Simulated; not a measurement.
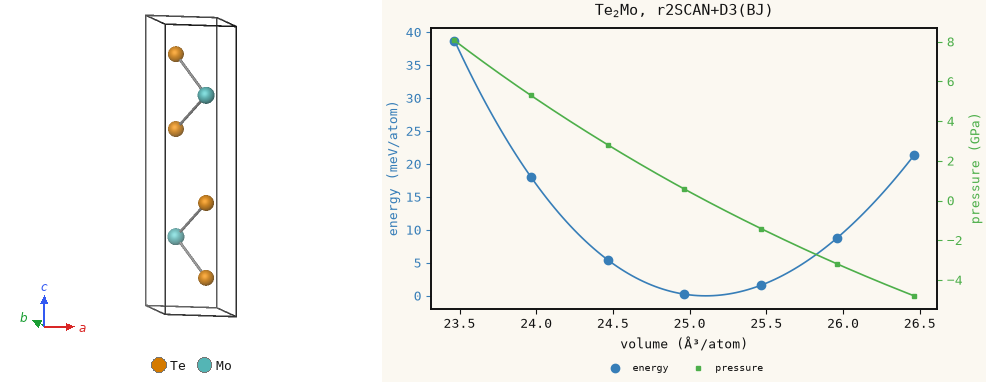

The plot gives the computed energy and pressure against volume for Te₂Mo, space group P6_3/mmc (No. 194). The conventional cell is drawn beside the plot.

Cell as given: a = 3.518 Å, b = 3.518 Å, c = 13.974 Å, α = 90.00°, β = 90.00°, γ = 120.00°; 6 atoms.

Computed with an electronic-structure code: plane-wave DFT, no spin polarisation; energies at scaled volumes of the given cell, shape and fractions fixed, counted from the fit's minimum, third-order Birch-Murnaghan fit. Level: r2SCAN with D3(BJ).

```
       setting        value
        k mesh        9×9×2
   occupations  Fermi–Dirac
smearing width      0.05 eV
    potentials   built-in PAW
   wave cutoff       500 eV
density cutoff      2000 eV
```

Give the values behind the plot as a table.

```
volume (Å³/atom)  energy (meV/atom)  pressure (GPa)
           23.47              38.72            8.06
           23.97              18.00            5.29
           24.47               5.46            2.81
           24.96               0.25            0.58
           25.46               1.61           -1.41
           25.96               8.84           -3.20
           26.46              21.35           -4.80
```

Caveats: the atomic fractions, and in a volume scan the shape, are frozen while scaling, which makes layered, chain and framework solids too stiff.

The r2SCAN+D3(BJ) equation of state behind this (6 atoms in its input) took 92 s of wall time on 2 threads of Arm Neoverse V1. The host was shared with other jobs. The program was a development build.
